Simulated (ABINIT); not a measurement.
TaN: geometry relaxation (part 2 of 2)

Continued. System: TaN (Fm-3m, 2 atoms in the cell). Method: Kohn-Sham DFT of a periodic cell, LDA, PseudoDojo NC SR LDA v0.4.1 standard, no spin polarisation (ABINIT 10.8.3); cutoff 1142.88 eV, 8×8×8 k-mesh, fermi-dirac of 0.05 eV. The structure derives from a Materials Project entry.

Geometry of the input (Å; fractional positions):
```
0.0000  2.2113  2.2113
2.2113  0.0000  2.2113
2.2113  2.2113  0.0000
Ta 0.5000  0.5000  0.5000
N  0.0000  0.0000  0.0000
```

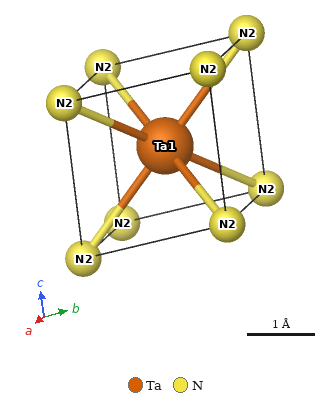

Figure 1. The geometry at step 2 of the log (ball-and-stick view of the cell of the calculation, seen slightly off an axis; atoms are numbered from 1 in the order of the input).

### What the program printed, continued
```
--- !ResultsGS
iteration_state: {dtset: 1, itime: 2, icycle: 1, }
comment   : Summary of ground state results
lattice_vectors:
- [  0.0000000,   4.0967490,   4.0967490, ]
- [  4.0967490,   0.0000000,   4.0967490, ]
- [  4.0967490,   4.0967490,   0.0000000, ]
lattice_lengths: [   5.79368,    5.79368,    5.79368, ]
lattice_angles: [ 60.000,  60.000,  60.000, ] # degrees, (23, 13, 12)
lattice_volume:   1.3751436E+02
convergence: {deltae: -1.037E-12, res2:  2.076E-13, residm:  2.037E-06, diffor: null, }
etotal    :  -7.56121702E+01
entropy   :   0.00000000E+00
fermie    :   6.20146525E-01
cartesian_stress_tensor: # hartree/bohr^3
- [ -1.87581115E-05,   0.00000000E+00,   0.00000000E+00, ]
- [  0.00000000E+00,  -1.87581115E-05,   0.00000000E+00, ]
- [  0.00000000E+00,   0.00000000E+00,  -1.87581115E-05, ]
pressure_GPa:   5.5188E-01
xred      :
- [  5.0000E-01,   5.0000E-01,   5.0000E-01, Ta]
- [  0.0000E+00,   0.0000E+00,   0.0000E+00,  N]
cartesian_forces: # hartree/bohr
- [ -0.00000000E+00,  -0.00000000E+00,  -0.00000000E+00, ]
- [ -0.00000000E+00,  -0.00000000E+00,  -0.00000000E+00, ]
force_length_stats: {min:   0.00000000E+00, max:   0.00000000E+00, mean:   0.00000000E+00, }
...

 Integrated electronic density in atomic spheres:
 ------------------------------------------------
 Atom  Sphere_radius  Integrated_density
    1        2.00000          9.32692844
    2        2.00000          5.41632396

---OUTPUT-----------------------------------------------------------------------

 Cartesian coordinates (xcart) [bohr]
  4.09674900293409E+00  4.09674900293409E+00  4.09674900293409E+00
  0.00000000000000E+00  0.00000000000000E+00  0.00000000000000E+00
 Reduced coordinates (xred)
  5.00000000000000E-01  5.00000000000000E-01  5.00000000000000E-01
  0.00000000000000E+00  0.00000000000000E+00  0.00000000000000E+00
 Cartesian forces (fcart) [Ha/bohr]; max,rms= 0.00000E+00 0.00000E+00 (free atoms)
 -0.00000000000000E+00 -0.00000000000000E+00 -0.00000000000000E+00
 -0.00000000000000E+00 -0.00000000000000E+00 -0.00000000000000E+00
 Gradient of E wrt nuclear positions in reduced coordinates (gred)
  0.00000000000000E+00  0.00000000000000E+00  0.00000000000000E+00
  0.00000000000000E+00  0.00000000000000E+00  0.00000000000000E+00
 Scale of Primitive Cell (acell) [bohr]
  5.79367800158784E+00  5.79367800158784E+00  5.79367800158784E+00
 Real space primitive translations (rprimd) [bohr]
  0.00000000000000E+00  4.09674900293409E+00  4.09674900293409E+00
  4.09674900293409E+00  0.00000000000000E+00  4.09674900293409E+00
  4.09674900293409E+00  4.09674900293409E+00  0.00000000000000E+00
 Unitary Cell Volume (ucvol) [Bohr^3]=  1.37514364364168E+02
 Angles (23,13,12)= [degrees]
  6.00000000000000E+01  6.00000000000000E+01  6.00000000000000E+01
 Lengths [Bohr]
  5.79367800158784E+00  5.79367800158784E+00  5.79367800158784E+00
 Stress tensor in cartesian coordinates (strten) [Ha/bohr^3]
 -1.87581114594257E-05  0.00000000000000E+00  0.00000000000000E+00
  0.00000000000000E+00 -1.87581114594292E-05  0.00000000000000E+00
  0.00000000000000E+00  0.00000000000000E+00 -1.87581114594222E-05
 Total energy (etotal) [Ha]= -7.56121702089857E+01

 Difference of energy with previous step (new-old):
           Absolute (Ha)=-2.83500E-03
           Relative     =-3.74947E-05

--- Iteration: ( 3/50) Internal Cycle: (1/1)
--------------------------------------------------------------------------------

---SELF-CONSISTENT-FIELD CONVERGENCE--------------------------------------------

--- !BeginCycle
iteration_state: {dtset: 1, itime: 3, icycle: 1, }
solver: {iscf: 7, nstep: 80, nline: 4, wfoptalg: 0, }
tolerances: {tolvrs: 1.00E-12, }
...

     iter   Etot(hartree)      deltaE(h)  residm     vres2
 ETOT  1  -75.612168349566    -7.561E+01 1.173E-06 4.237E-02
 ETOT  2  -75.612171748585    -3.399E-06 1.105E-06 1.895E-03
 ETOT  3  -75.612171717464     3.112E-08 3.425E-07 2.574E-03
 ETOT  4  -75.612172077581    -3.601E-07 5.092E-07 6.462E-06
 ETOT  5  -75.612172078090    -5.094E-10 2.140E-07 6.849E-08
 ETOT  6  -75.612172078099    -8.441E-12 3.173E-07 1.628E-10
 ETOT  7  -75.612172078097     1.975E-12 1.470E-07 1.269E-12
 ETOT  8  -75.612172078096     8.669E-13 2.140E-07 1.172E-14

 At SCF step    8       vres2   =  1.17E-14 < tolvrs=  1.00E-12 =>converged.

 Cartesian components of stress tensor (hartree/bohr^3)
  sigma(1 1)=  1.54386590E-06  sigma(3 2)=  0.00000000E+00
  sigma(2 2)=  1.54386590E-06  sigma(3 1)=  0.00000000E+00
  sigma(3 3)=  1.54386590E-06  sigma(2 1)=  0.00000000E+00

--- !ResultsGS
iteration_state: {dtset: 1, itime: 3, icycle: 1, }
comment   : Summary of ground state results
lattice_vectors:
- [  0.0000000,   4.0989065,   4.0989065, ]
- [  4.0989065,   0.0000000,   4.0989065, ]
- [  4.0989065,   4.0989065,   0.0000000, ]
lattice_lengths: [   5.79673,    5.79673,    5.79673, ]
lattice_angles: [ 60.000,  60.000,  60.000, ] # degrees, (23, 13, 12)
lattice_volume:   1.3773174E+02
convergence: {deltae:  8.669E-13, res2:  1.172E-14, residm:  2.140E-07, diffor: null, }
etotal    :  -7.56121721E+01
entropy   :   0.00000000E+00
fermie    :   6.19066700E-01
cartesian_stress_tensor: # hartree/bohr^3
- [  1.54386590E-06,   0.00000000E+00,   0.00000000E+00, ]
- [  0.00000000E+00,   1.54386590E-06,   0.00000000E+00, ]
- [  0.00000000E+00,   0.00000000E+00,   1.54386590E-06, ]
pressure_GPa:  -4.5422E-02
xred      :
- [  5.0000E-01,   5.0000E-01,   5.0000E-01, Ta]
- [  0.0000E+00,   0.0000E+00,   0.0000E+00,  N]
cartesian_forces: # hartree/bohr
- [ -0.00000000E+00,  -0.00000000E+00,  -0.00000000E+00, ]
- [ -0.00000000E+00,  -0.00000000E+00,  -0.00000000E+00, ]
force_length_stats: {min:   0.00000000E+00, max:   0.00000000E+00, mean:   0.00000000E+00, }
...

 Integrated electronic density in atomic spheres:
 ------------------------------------------------
 Atom  Sphere_radius  Integrated_density
    1        2.00000          9.32926636
    2        2.00000          5.41673427

---OUTPUT-----------------------------------------------------------------------

 Cartesian coordinates (xcart) [bohr]
  4.09890651436645E+00  4.09890651436645E+00  4.09890651436645E+00
  0.00000000000000E+00  0.00000000000000E+00  0.00000000000000E+00
 Reduced coordinates (xred)
  5.00000000000000E-01  5.00000000000000E-01  5.00000000000000E-01
  0.00000000000000E+00  0.00000000000000E+00  0.00000000000000E+00
 Cartesian forces (fcart) [Ha/bohr]; max,rms= 0.00000E+00 0.00000E+00 (free atoms)
 -0.00000000000000E+00 -0.00000000000000E+00 -0.00000000000000E+00
 -0.00000000000000E+00 -0.00000000000000E+00 -0.00000000000000E+00
 Gradient of E wrt nuclear positions in reduced coordinates (gred)
  0.00000000000000E+00  0.00000000000000E+00  0.00000000000000E+00
  0.00000000000000E+00  0.00000000000000E+00  0.00000000000000E+00
 Scale of Primitive Cell (acell) [bohr]
  5.79672918351646E+00  5.79672918351646E+00  5.79672918351646E+00
 Real space primitive translations (rprimd) [bohr]
  0.00000000000000E+00  4.09890651436645E+00  4.09890651436645E+00
  4.09890651436645E+00  0.00000000000000E+00  4.09890651436645E+00
  4.09890651436645E+00  4.09890651436645E+00  0.00000000000000E+00
 Unitary Cell Volume (ucvol) [Bohr^3]=  1.37731740450871E+02
 Angles (23,13,12)= [degrees]
  6.00000000000000E+01  6.00000000000000E+01  6.00000000000000E+01
 Lengths [Bohr]
  5.79672918351646E+00  5.79672918351646E+00  5.79672918351646E+00
 Stress tensor in cartesian coordinates (strten) [Ha/bohr^3]
  1.54386590300523E-06  0.00000000000000E+00  0.00000000000000E+00
  0.00000000000000E+00  1.54386590301564E-06  0.00000000000000E+00
  0.00000000000000E+00  0.00000000000000E+00  1.54386590302952E-06
 Total energy (etotal) [Ha]= -7.56121720780961E+01

 Difference of energy with previous step (new-old):
           Absolute (Ha)=-1.86911E-06
           Relative     =-2.47197E-08

--- Iteration: ( 4/50) Internal Cycle: (1/1)
--------------------------------------------------------------------------------

---SELF-CONSISTENT-FIELD CONVERGENCE--------------------------------------------

--- !BeginCycle
iteration_state: {dtset: 1, itime: 4, icycle: 1, }
solver: {iscf: 7, nstep: 80, nline: 4, wfoptalg: 0, }
tolerances: {tolvrs: 1.00E-12, }
...

     iter   Etot(hartree)      deltaE(h)  residm     vres2
 ETOT  1  -75.612172069207    -7.561E+01 1.445E-07 2.456E-04
 ETOT  2  -75.612172088921    -1.971E-08 9.736E-08 1.091E-05
 ETOT  3  -75.612172088743     1.775E-10 4.939E-08 1.479E-05
 ETOT  4  -75.612172090813    -2.069E-09 6.833E-08 3.764E-08
 ETOT  5  -75.612172090817    -4.846E-12 3.422E-08 3.944E-10
 ETOT  6  -75.612172090815     2.871E-12 4.750E-08 9.331E-13

 At SCF step    6       vres2   =  9.33E-13 < tolvrs=  1.00E-12 =>converged.

 Cartesian components of stress tensor (hartree/bohr^3)
  sigma(1 1)=  2.68243953E-09  sigma(3 2)=  0.00000000E+00
  sigma(2 2)=  2.68243954E-09  sigma(3 1)=  0.00000000E+00
  sigma(3 3)=  2.68243957E-09  sigma(2 1)=  0.00000000E+00

--- !ResultsGS
iteration_state: {dtset: 1, itime: 4, icycle: 1, }
comment   : Summary of ground state results
lattice_vectors:
- [  0.0000000,   4.0987422,   4.0987422, ]
- [  4.0987422,   0.0000000,   4.0987422, ]
- [  4.0987422,   4.0987422,   0.0000000, ]
lattice_lengths: [   5.79650,    5.79650,    5.79650, ]
lattice_angles: [ 60.000,  60.000,  60.000, ] # degrees, (23, 13, 12)
lattice_volume:   1.3771518E+02
convergence: {deltae:  2.871E-12, res2:  9.331E-13, residm:  4.750E-08, diffor: null, }
etotal    :  -7.56121721E+01
entropy   :   0.00000000E+00
fermie    :   6.19148879E-01
cartesian_stress_tensor: # hartree/bohr^3
- [  2.68243953E-09,   0.00000000E+00,   0.00000000E+00, ]
- [  0.00000000E+00,   2.68243954E-09,   0.00000000E+00, ]
- [  0.00000000E+00,   0.00000000E+00,   2.68243957E-09, ]
pressure_GPa:  -7.8920E-05
xred      :
- [  5.0000E-01,   5.0000E-01,   5.0000E-01, Ta]
- [  0.0000E+00,   0.0000E+00,   0.0000E+00,  N]
cartesian_forces: # hartree/bohr
- [ -0.00000000E+00,  -0.00000000E+00,  -0.00000000E+00, ]
- [ -0.00000000E+00,  -0.00000000E+00,  -0.00000000E+00, ]
force_length_stats: {min:   0.00000000E+00, max:   0.00000000E+00, mean:   0.00000000E+00, }
...

 Integrated electronic density in atomic spheres:
 ------------------------------------------------
 Atom  Sphere_radius  Integrated_density
    1        2.00000          9.32908843
    2        2.00000          5.41670301

---OUTPUT-----------------------------------------------------------------------

 Cartesian coordinates (xcart) [bohr]
  4.09874220659348E+00  4.09874220659348E+00  4.09874220659348E+00
  0.00000000000000E+00  0.00000000000000E+00  0.00000000000000E+00
 Reduced coordinates (xred)
  5.00000000000000E-01  5.00000000000000E-01  5.00000000000000E-01
  0.00000000000000E+00  0.00000000000000E+00  0.00000000000000E+00
 Cartesian forces (fcart) [Ha/bohr]; max,rms= 0.00000E+00 0.00000E+00 (free atoms)
 -0.00000000000000E+00 -0.00000000000000E+00 -0.00000000000000E+00
 -0.00000000000000E+00 -0.00000000000000E+00 -0.00000000000000E+00
 Gradient of E wrt nuclear positions in reduced coordinates (gred)
  0.00000000000000E+00  0.00000000000000E+00  0.00000000000000E+00
  0.00000000000000E+00  0.00000000000000E+00  0.00000000000000E+00
 Scale of Primitive Cell (acell) [bohr]
  5.79649681723553E+00  5.79649681723553E+00  5.79649681723553E+00
 Real space primitive translations (rprimd) [bohr]
  0.00000000000000E+00  4.09874220659348E+00  4.09874220659348E+00
  4.09874220659348E+00  0.00000000000000E+00  4.09874220659348E+00
  4.09874220659348E+00  4.09874220659348E+00  0.00000000000000E+00
 Unitary Cell Volume (ucvol) [Bohr^3]=  1.37715177871327E+02
 Angles (23,13,12)= [degrees]
  6.00000000000000E+01  6.00000000000000E+01  6.00000000000000E+01
 Lengths [Bohr]
  5.79649681723553E+00  5.79649681723553E+00  5.79649681723553E+00
 Stress tensor in cartesian coordinates (strten) [Ha/bohr^3]
  2.68243953438496E-09  0.00000000000000E+00  0.00000000000000E+00
  0.00000000000000E+00  2.68243954479330E-09  0.00000000000000E+00
  0.00000000000000E+00  0.00000000000000E+00  2.68243956560998E-09
 Total energy (etotal) [Ha]= -7.56121720908146E+01

 Difference of energy with previous step (new-old):
           Absolute (Ha)=-1.27186E-08
           Relative     =-1.68208E-10

 At Broyd/MD step   4, gradients are converged :
  max grad (force/stress) = 2.6824E-07 < tolmxf= 2.0000E-05 ha/bohr (free atoms)

================================================================================

 ----iterations are completed or convergence reached----

 Mean square residual over all n,k,spin=   13.814E-11; max=  47.505E-09
 reduced coordinates (array xred) for    2 atoms
       0.500000000000      0.500000000000      0.500000000000
       0.000000000000      0.000000000000      0.000000000000
 rms dE/dt=  0.0000E+00; max dE/dt=  0.0000E+00; dE/dt below (all hartree)
    1       0.000000000000      0.000000000000      0.000000000000
    2       0.000000000000      0.000000000000      0.000000000000

 cartesian coordinates (angstrom) at end:
    1      2.16896096762410     2.16896096762410     2.16896096762410
    2      0.00000000000000     0.00000000000000     0.00000000000000

 cartesian forces (hartree/bohr) at end:
    1     -0.00000000000000    -0.00000000000000    -0.00000000000000
    2     -0.00000000000000    -0.00000000000000    -0.00000000000000
 frms,max,avg= 0.0000000E+00 0.0000000E+00   0.000E+00  0.000E+00  0.000E+00 h/b

 cartesian forces (eV/Angstrom) at end:
    1     -0.00000000000000    -0.00000000000000    -0.00000000000000
    2     -0.00000000000000    -0.00000000000000    -0.00000000000000
 frms,max,avg= 0.0000000E+00 0.0000000E+00   0.000E+00  0.000E+00  0.000E+00 e/A
 length scales=  5.796496817236  5.796496817236  5.796496817236 bohr
              =  3.067374016672  3.067374016672  3.067374016672 angstroms
 Fermi (or HOMO) energy (hartree) =   0.61915   Average Vxc (hartree)=  -0.53069
 Eigenvalues (hartree) for nkpt=  29  k points:
 kpt#   1, nband= 13, wtk=  0.00195, kpt=  0.0000  0.0000  0.0000 (reduced coord)
  -1.93367   -0.69144   -0.69144   -0.69144   -0.07911    0.47290    0.47290    0.47290
   0.53547    0.53547    0.53547    0.61888    0.61888
      occupation numbers for kpt#   1
   2.00000    2.00000    2.00000    2.00000    2.00000    2.00000    2.00000    2.00000
   2.00000    2.00000    2.00000    1.07277    1.07277
 prteigrs : prtvol=0 or 1, do not print more k-points.

--- !EnergyTerms
iteration_state     : {dtset: 1, itime: 4, icycle: 1, }
comment             : Components of total free energy in Hartree
kinetic             :  2.45315423266982E+01
hartree             :  7.26201983756610E+00
xc                  : -1.78511152922401E+01
Ewald energy        : -6.28929843251370E+01
psp_core            :  3.52387763930651E+00
local_psp           : -3.35614456394903E+01
non_local_psp       :  3.37616114828581E+00
internal            : -7.56119443050107E+01
'-kT*entropy'       : -2.27785803889001E-04
total_energy        : -7.56121720908146E+01
total_energy_eV     : -2.05751201966074E+03
band_energy         : -4.89860659055124E+00
...

 Cartesian components of stress tensor (hartree/bohr^3)
  sigma(1 1)=  2.68243953E-09  sigma(3 2)=  0.00000000E+00
  sigma(2 2)=  2.68243954E-09  sigma(3 1)=  0.00000000E+00
  sigma(3 3)=  2.68243957E-09  sigma(2 1)=  0.00000000E+00

-Cartesian components of stress tensor (GPa)         [Pressure= -7.8920E-05 GPa]
- sigma(1 1)=  7.89200958E-05  sigma(3 2)=  0.00000000E+00
- sigma(2 2)=  7.89200961E-05  sigma(3 1)=  0.00000000E+00
- sigma(3 3)=  7.89200967E-05  sigma(2 1)=  0.00000000E+00

== END DATASET(S) ==============================================================
================================================================================

 -outvars: echo values of variables after computation  --------
            acell      5.7964968172E+00  5.7964968172E+00  5.7964968172E+00 Bohr
           etotal     -7.5612172091E+01
            fcart     -0.0000000000E+00 -0.0000000000E+00 -0.0000000000E+00
                      -0.0000000000E+00 -0.0000000000E+00 -0.0000000000E+00
            rprim      0.0000000000E+00  7.0710678119E-01  7.0710678119E-01
                       7.0710678119E-01  0.0000000000E+00  7.0710678119E-01
                       7.0710678119E-01  7.0710678119E-01  0.0000000000E+00
           strten      2.6824395344E-09  2.6824395448E-09  2.6824395656E-09
                       0.0000000000E+00  0.0000000000E+00  0.0000000000E+00
           xangst      2.1689609676E+00  2.1689609676E+00  2.1689609676E+00
                       0.0000000000E+00  0.0000000000E+00  0.0000000000E+00
             xred      5.0000000000E-01  5.0000000000E-01  5.0000000000E-01
                       0.0000000000E+00  0.0000000000E+00  0.0000000000E+00
 Calculation completed.
```

### Trajectory as extended XYZ (Å, eV, eV/Å), 4 frames, from step=0 to step=3
```
2
Lattice="0.0000 2.2113 2.2113 2.2113 0.0000 2.2113 2.2113 2.2113 0.0000" Properties=species:S:1:pos:R:3:forces:R:3 step=0 energy=-2057.43482
Ta    2.2113    2.2113    2.2113    0.0000   0.0000   0.0000
N     0.0000    0.0000    0.0000    0.0000   0.0000   0.0000
2
Lattice="0.0000 2.1679 2.1679 2.1679 0.0000 2.1679 2.1679 2.1679 0.0000" Properties=species:S:1:pos:R:3:forces:R:3 step=1 energy=-2057.51197
Ta    2.1679    2.1679    2.1679    0.0000   0.0000   0.0000
N     0.0000    0.0000    0.0000    0.0000   0.0000   0.0000
2
Lattice="0.0000 2.1690 2.1690 2.1690 0.0000 2.1690 2.1690 2.1690 0.0000" Properties=species:S:1:pos:R:3:forces:R:3 step=2 energy=-2057.51202
Ta    2.1690    2.1690    2.1690    0.0000   0.0000   0.0000
N     0.0000    0.0000    0.0000    0.0000   0.0000   0.0000
2
Lattice="0.0000 2.1690 2.1690 2.1690 0.0000 2.1690 2.1690 2.1690 0.0000" Properties=species:S:1:pos:R:3:forces:R:3 step=3 energy=-2057.51202
Ta    2.1690    2.1690    2.1690    0.0000   0.0000   0.0000
N     0.0000    0.0000    0.0000    0.0000   0.0000   0.0000
```

### Key numbers

| quantity | value |
| --- | --- |
| outcome | converged |
| space group (tolerance 0.01 Å) | Fm-3m (225) |
| electrons treated | 18 |
| free energy | −2057.5120 eV |
| Fermi energy | 16.848 eV |
| gap on the k-point mesh | none (metallic) |
| pressure | 0.00 GPa |
| final volume | 20.41 Å³ |
| largest force (length of the vector) at the end | under 0.001 eV/Å |
| final cell | a = 3.067 Å, b = 3.067 Å, c = 3.067 Å, α = 60.00°, β = 60.00°, γ = 60.00° |
| hardware | 1 thread of Arm Neoverse V2, 24 GiB of memory available, shared host |

### Notes

Spin–orbit coupling is left out, which matters for Ta.
